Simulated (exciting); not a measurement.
## LaP: 7 runs along one coordinate

System: LaP (Fm-3m, 2 atoms in the cell).
Method: Kohn-Sham DFT of a periodic cell, PBEsol, all-electron LAPW+lo, shipped species files, no spin polarisation (exciting sodium).

The 7 runs differ only in the geometry, by an even scaling of the cell at fixed fractional positions. The structure derives from an entry of the Crystallography Open Database.

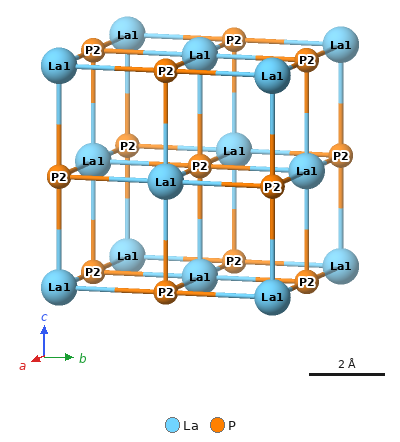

Figure 1. The structure of run 4 (ball-and-stick view of the cell 4 times as large as that of the calculation, set on its symmetry axes, seen slightly off an axis; atoms are numbered from 1 in the order of the input).

## Input of run 4
```
<input>
  <title>LaP</title>
  <structure speciespath="./" tshift="false">
    <crystal scale="1">
      <basevect>0.000000000000 5.692799950435 5.692799950435</basevect>
      <basevect>5.692799950435 0.000000000000 5.692799950435</basevect>
      <basevect>5.692799950435 5.692799950435 0.000000000000</basevect>
    </crystal>
    <species speciesfile="La.xml" rmt="2.3">
      <atom coord="0.000000000000 0.000000000000 0.000000000000"/>
    </species>
    <species speciesfile="P.xml" rmt="2">
      <atom coord="0.500000000000 0.500000000000 0.500000000000"/>
    </species>
  </structure>
  <groundstate do="fromscratch" ngridk="8 8 8" rgkmax="8.3" gmaxvr="14" lmaxapw="10" lmaxmat="10" lmaxvr="8" xctype="GGA_PBE_SOL" stype="Fermi Dirac" swidth="0.00183747" nempty="16" ValenceRelativity="iora*" epsengy="1e-05" epspot="1e-05" maxscl="60" tforce="true" outputlevel="normal"/>
</input>
```

Command:
```bash
OMP_NUM_THREADS=1 exciting_smp
```

Lattice vectors (Å) and fractional positions of run 4:
```
   0.000000    3.012500    3.012500
   3.012500    0.000000    3.012500
   3.012500    3.012500    0.000000
La  0.000000  0.000000  0.000000
P   0.500000  0.500000  0.500000
```

Run 2 has the same physical settings and fractional positions; its lattice vectors (Å) are:
```
   0.000000    2.971786    2.971786
   2.971786    0.000000    2.971786
   2.971786    2.971786    0.000000
```

## Results, with one run withheld

```tsv
run	volume per atom (Å³)	free energy per atom, from the lowest run given (meV)
1	25.699	10.25
2	26.245	?
3	26.792	0.00
4	27.339	3.13
5	27.886	11.14
6	28.432	23.58
7	28.979	39.90
```

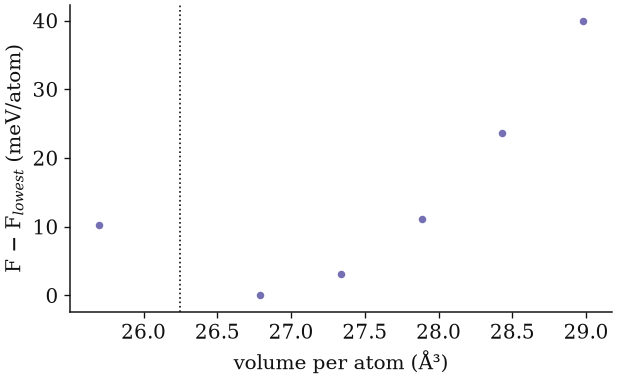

Figure 2. Free energy per atom of the runs given; the dotted line marks run 2.

Estimate the energy of run 2 from the others.

A cubic polynomial in V^(−2/3) (the Birch–Murnaghan form), fitted to the 6 runs given, misses them by at most 0.04 meV per atom. With x = V^(−2/3) − 0.10980 Å⁻², it reads F = 4.8337 − 4769.5 x + 1.1654e+06 x² − 6.0983e+05 x³ (meV per atom). At run 2 it gives 2.17 meV per atom, and the run itself gives 2.09. The fit has its minimum at 26.733 Å³ per atom, where V d²F/dV² gives 77.4 GPa: the bulk modulus at this level, since symmetry fixes the shape and the positions.

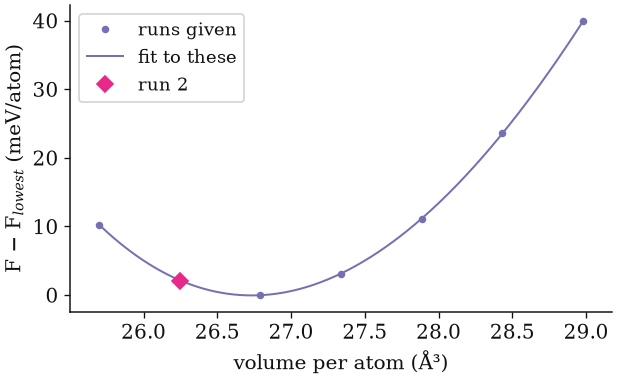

Figure 3. The fit and the withheld run.

## Some lines of the output (run 2)
```
[...]
 DOS at Fermi energy (states/Ha/cell)       :        10.96800287
 Absolute change in total energy   (target) :  0.722472E-04  ( 0.100000E-04)
 Total energy                               :     -8836.03457936
 Fermi energy                               :         0.29001875
 DOS at Fermi energy (states/Ha/cell)       :        10.96802244
 Absolute change in total energy   (target) :  0.185626E-04  ( 0.100000E-04)
 Total energy                               :     -8836.03458561
 DOS at Fermi energy (states/Ha/cell)       :        10.96799729
 Absolute change in total energy   (target) :  0.625768E-05  ( 0.100000E-04)
 Total energy                               :     -8836.03459242
 DOS at Fermi energy (states/Ha/cell)       :        10.96800700
 Absolute change in total energy   (target) :  0.680348E-05  ( 0.100000E-04)
 Total energy                               :     -8836.03459472
 DOS at Fermi energy (states/Ha/cell)       :        10.96800758
```

Wall time of the runs with 2 atoms in the input: PBEsol equation of state (6 runs), 1.7 to 1.9 min each; PBEsol single point, 1.8 min. They ran on one thread of Arm Neoverse V2. The times give a sense of scale, and aren't a controlled comparison. The hosts were shared with other jobs.
